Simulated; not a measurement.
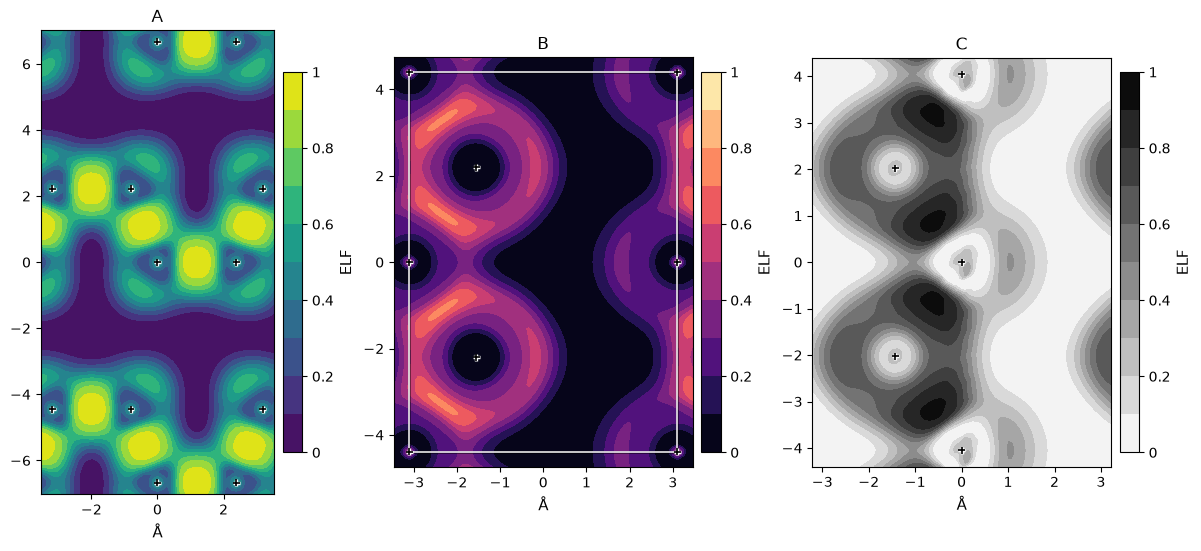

The ELF of 3 systems, each on a plane through atoms (crosses mark nuclei in the plane).

Theory: DFT PBE, scalar-relativistic, plane waves, PAW.

System 1: Si, the (011) plane of the calculation cell. Space group P6₃/mmc; a cell that goes back to a database of computed crystals (as listed there, or changed since), not necessarily the ambient phase.

```
Si
1.0
     0.00000    0.00000    6.36502
    -3.85128    6.67061    0.00000
    -3.85128   -6.67061    0.00000
Si
16
Direct
  0.06293 0.16667 0.33333
  0.06293 0.66667 0.33333
  0.06293 0.16667 0.83333
  0.06293 0.66667 0.83333
  0.56293 0.83333 0.16667
  0.56293 0.33333 0.16667
  0.56293 0.83333 0.66667
  0.56293 0.33333 0.66667
  0.43707 0.16667 0.33333
  0.43707 0.66667 0.33333
  0.43707 0.16667 0.83333
  0.43707 0.66667 0.83333
  0.93707 0.83333 0.16667
  0.93707 0.33333 0.16667
  0.93707 0.83333 0.66667
  0.93707 0.33333 0.66667
```

System 2: AlAs, the (110) plane of the conventional cell. Space group F-43m; a cell that goes back to a database of computed crystals (as listed there, or changed since), not necessarily the ambient phase.

```
CELL_PARAMETERS angstrom
5.72791 0.00000 0.00000
0.00000 0.00000 -5.72791
0.00000 5.72791 0.00000
ATOMIC_POSITIONS crystal
Al 0.50000 0.50000 0.00000
Al 0.00000 0.50000 0.50000
Al 0.00000 0.00000 0.00000
Al 0.50000 0.00000 0.50000
As 0.75000 0.75000 0.25000
As 0.25000 0.75000 0.75000
As 0.25000 0.25000 0.25000
As 0.75000 0.25000 0.75000
```

System 3: GaSb, the (101) plane of the conventional cell. Space group F-43m.

**Which map belongs to which system?**

Panel A is system 1, Si: the plane holds Si. Si–Si (2.38 Å): the ELF peaks at about 0.95 between the atoms; a shared electron pair. Panel B is system 3, GaSb: the plane holds Ga and Sb. Ga–Sb (2.69 Å): the ELF peaks at about 0.70 between the atoms. Panel C is system 2, AlAs: the plane holds Al and As. Al–As (2.48 Å): the ELF peaks at about 0.90 between the atoms, as expected for a covalent bond.

Wall-clock times: PBE single point (16 atoms), 5.3 s on 4 threads; PBE cell relaxation (2 runs, 2 atoms), 2 to 9.5 s each on 2 to 4 threads. They ran on various AMD EPYC and Arm Neoverse processors. Launch command of the longest: `dft run input.yaml --threads 2 --pin off --max-ram 5120MiB --backend cpu --events-out ev --progress --plain --runs-dir out`. The times give a sense of scale, and aren't a controlled comparison. The hosts were shared, so the times are rough. The program was a development build.
